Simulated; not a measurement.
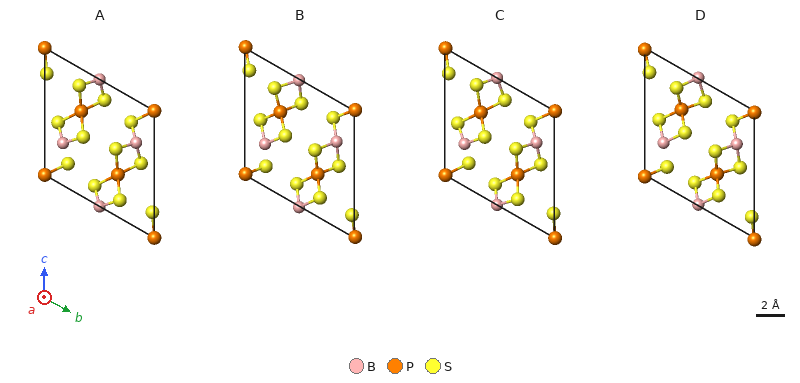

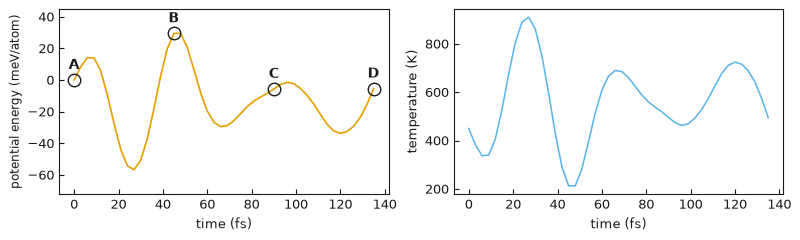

First-principles dynamics of an 18-atom cell of BPS4 (set up in I222), 135 fs long. Frames (A at 0 fs, B at 45 fs, C at 90 fs, D at 135 fs) and the history of the run. Style: ball-and-stick. Shown: the simulation cell, along the a axis. Bonds to atoms that aren't drawn are left out.

These are results of DFT PBE+D3(BJ), scalar-relativistic, plane waves, PAW, not measurements. Run with plane-wave cutoff 420 eV; k-point mesh 2 × 2 × 2; Fermi-Dirac smearing 0.0388 eV; volume 1.01 times that of the reference cell; constant energy (NVE); velocities drawn for 450 K; time step 3 fs.

What happens in this trajectory?

Over the second half the temperature averages 588 K (spread ±86 K). The potential energy in the second half lies on average 16.9 meV per atom below the first frame. The mean pressure there is 0.3 GPa. Root-mean-square distances from the starting positions over the second half, with the common drift of all atoms taken out: S 0.20 Å, P 0.13 Å, B 0.12 Å. That is small against the typical shortest distance between atoms in the first frame, about 1.9 Å: the atoms vibrate about their sites and the arrangement holds. The time step of 3 fs is long for the fastest vibrations here (lightest element boron).

The PBE+D3(BJ) dynamics run behind this (18 atoms in its input) took 3.1 min (wall time) on 4 threads (processor not recorded). Launch command: `dft run input.yaml --threads 4 --pin off --max-ram 5120MiB --backend cpu --events-out ev --progress --plain --runs-dir out`. The program was a development build.
